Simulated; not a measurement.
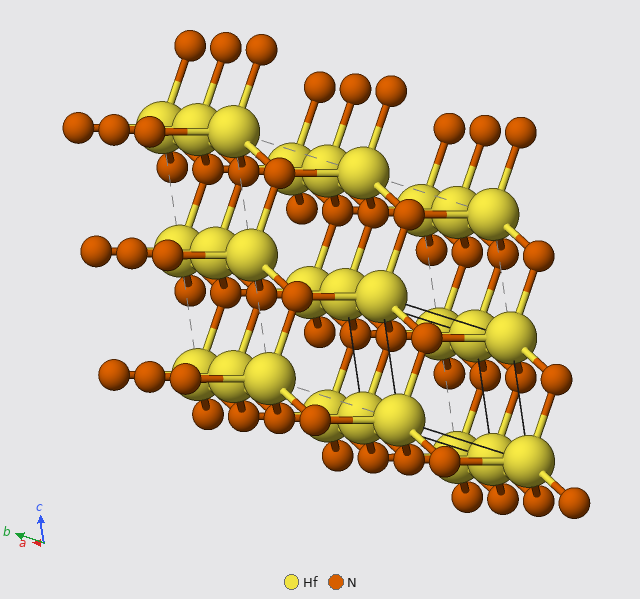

The structure above is drawn in ball-and-stick style and viewed from a general direction. The picture spans 2×2×2 cells, one simulation cell being drawn with solid lines. Some atoms of the next cells are drawn as well.

The run was set up as follows:
```yaml
crystal:
  lattice:
    - [0.0, 2.5508300884, 2.5508300884]
    - [2.5508300884, 0.0, 2.5508300884]
    - [2.5508300884, 2.5508300884, 0.0]
  atoms:
    - { symbol: Hf, position: [0.0, 0.0, 0.0] }
    - { symbol: "N", position: [0.75, 0.75, 0.75] }
basis:
  ecutwfc: 500
kpoints:
  mp_grid: { grid: [14, 14, 14] }
hamiltonian:
  xc: r2scan
scf:
  occupations: { method: gaussian, width: 0.1 }
output:
  forces: true
  stress: true
  eigenvalues: true
```
Run as:
```sh
dft run input.yaml --threads 1 --pin off --max-ram 1331MiB --backend cpu --events-out ev --progress --plain --runs-dir out
```

Results below were computed with an electronic-structure code, DFT r2SCAN, scalar-relativistic, plane waves, PAW; the settings were wavefunction cutoff 500 eV, 14×14×14 k-points, Gaussian smearing of 0.1 eV, no spin polarisation.

**Is it conducting or gapped at this level?**

No gap: in this calculation bands cross the Fermi level.

**Which way would the volume go on relaxing?**

The computed pressure is -19.8 GPa (stretched: it would shrink).

The model was built from a structure listed in the Materials Project. The cell was then strained or its atoms displaced on purpose. The program was used for an electronic-structure calculation on it.

At this level of theory the cell isn't at rest (stretched, at -20 GPa), so its distances can differ from those at equilibrium, the more so the softer the solid.

The r2SCAN single point behind this (2 atoms in its input) needed 25 s on one thread (processor not recorded). The program was a development build.
